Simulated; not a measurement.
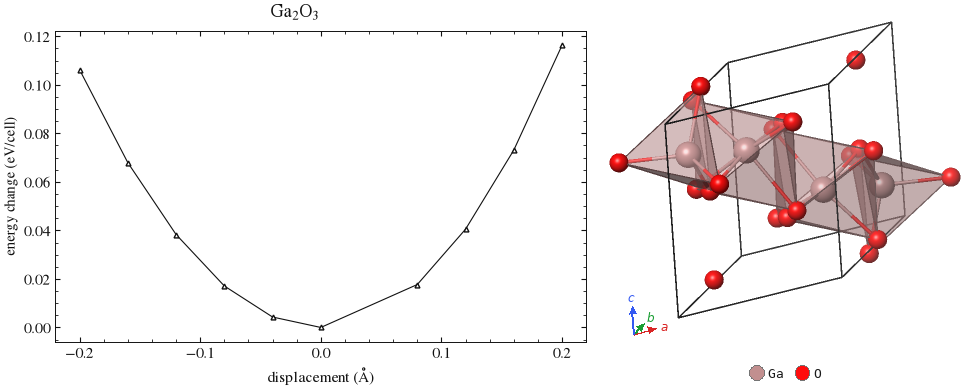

The picture above shows the energy change against displacement for Ga₂O₃, space group C2/m (No. 12). The cell is drawn beside the plot.

Starting cell:
```
CELL_PARAMETERS angstrom
6.12784 -1.51953 0.00253
6.12784 1.51953 0.00253
-1.38839 0.00000 5.63998
ATOMIC_POSITIONS crystal
Ga 0.09052 0.09052 0.79479
Ga 0.90948 0.90948 0.20521
Ga 0.65873 0.65873 0.31448
Ga 0.34127 0.34127 0.68552
O 0.16421 0.16421 0.10916
O 0.83579 0.83579 0.89084
O 0.17334 0.17334 0.56352
O 0.82666 0.82666 0.43648
O 0.49629 0.49629 0.25624
O 0.50371 0.50371 0.74376
```

Method: one atom of a crystal moved along a line, all else fixed, by plane-wave density functional theory with PAW datasets, free energies less that of the undisturbed cell; scalar-relativistic. Level: r2SCAN, no spin polarisation.

| setting | value |
| --- | --- |
| wave cutoff | 500 eV |
| k mesh | 8×8×4 |
| occupations | Gaussian |
| smearing width | 0.05 eV |
| k shift | (0, 0, 0) (mesh steps) |
| start | relaxed |
| moved atom | 9 |
| direction | (−0.2084, 0, 0.978) (Cartesian unit vector) |

### Does the undistorted structure sit at the bottom of the curve?

Yes: the energy rises on both sides of the starting structure, which is therefore a minimum along this path.

### What does the calculation give for the harmonic force constant k (E = k x²/2 near the start)?

5.41 eV/Å².

The computed values:

| displacement (Å) | energy change (eV/cell) |
| --- | --- |
| −0.20 | 0.1062 |
| −0.16 | 0.0679 |
| −0.12 | 0.0383 |
| −0.08 | 0.0171 |
| −0.04 | 0.0043 |
| 0.00 | 0.0000 |
| 0.08 | 0.0177 |
| 0.12 | 0.0405 |
| 0.16 | 0.0731 |
| 0.20 | 0.1163 |

Run times: 10 of the runs behind this (r2SCAN single point; inputs of 10 atoms) took 20 to 58 s of wall time each (median 21 s), on 2 threads of Intel Xeon 6975P-C (Granite Rapids) or Intel Xeon at 2.5 GHz (Skylake/Cascade Lake). Launch command: `dft run input.yaml --threads 2 --pin off --max-ram 5120MiB --backend cpu --events-out ev --progress --plain --runs-dir out`. The hosts were shared, so the times are rough. The program was a development build.
